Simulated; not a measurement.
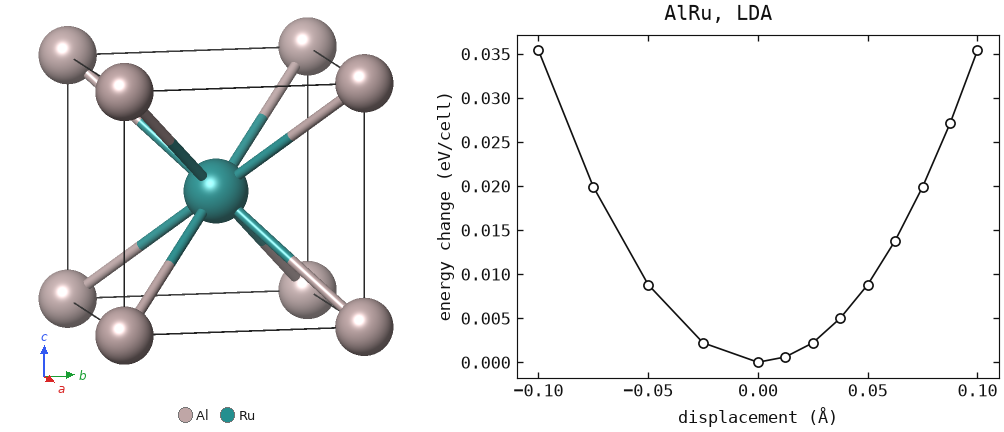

The figure shows the energy change against displacement for AlRu, space group Pm-3m (No. 221). The cell is drawn beside the plot.

The given structure:
```yaml
crystal:
  lattice:
    - [2.99160, 0.00000, 0.00000]
    - [0.00000, 2.99160, 0.00000]
    - [0.00000, 0.00000, 2.99160]
  atoms:
    - { symbol: Al, position: [0.00000, 0.00000, 0.00000] }
    - { symbol: Ru, position: [0.50000, 0.50000, 0.50000] }
```

Method: all atoms of one element of a crystal moved along a line, all else fixed, by plane-wave density functional theory with PAW datasets, free energies less that of the undisturbed cell, pressure positive in compression; scalar-relativistic. Level: LDA, no spin polarisation.

- wave cutoff: 420 eV
- k mesh: 16×16×16
- occupations: Gaussian
- smearing width: 0.15 eV
- k shift: (0, 0, 0) (mesh steps)
- start: as given
- moved element: Al
- direction: (0, 1, 0) (Cartesian unit vector)

The points at displacement −0.075, −0.025, 0.05 and 0.1 follow from computed ones by symmetry.

From this curve and the settings, what does the calculation give for the force along the direction (sum over moved atoms) and pressure at the same points?

The force along the direction (sum over moved atoms) falls from 0.71 eV/Å at displacement −0.1000 Å to −0.71 eV/Å at 0.1000 Å, and changes sign near 0.000 Å. The pressure goes from −7.336 GPa at displacement −0.1000 Å to −7.336 GPa at 0.1000 Å, not monotonically, with a low of −8.093 GPa at 0.0000 Å.

| displacement (Å) | force along the direction (sum over moved atoms) (eV/Å) | pressure (GPa) |
| --- | --- | --- |
| −0.1000 | 0.71 | −7.336 |
| −0.0750 | 0.53 | −7.666 |
| −0.0500 | 0.35 | −7.903 |
| −0.0250 | 0.18 | −8.045 |
| 0.0000 | 0.00 | −8.093 |
| 0.0125 | −0.09 | −8.081 |
| 0.0250 | −0.18 | −8.045 |
| 0.0375 | −0.27 | −7.986 |
| 0.0500 | −0.35 | −7.903 |
| 0.0625 | −0.44 | −7.796 |
| 0.0750 | −0.53 | −7.666 |
| 0.0875 | −0.62 | −7.513 |
| 0.1000 | −0.71 | −7.336 |

Keep in mind: reference crystal is not relaxed.

Timing: 9 of the runs behind this (LDA single point; inputs of 2 atoms) took 7.5 to 32 s of wall time each (median 22 s), on one thread of Intel Xeon at 2.5 GHz (Skylake/Cascade Lake). Launch command: `dft run input.yaml --threads 1 --pin off --max-ram 2560MiB --backend cpu --events-out ev --progress --plain --runs-dir out`. The hosts were shared, so the times are rough. The program was a development build.
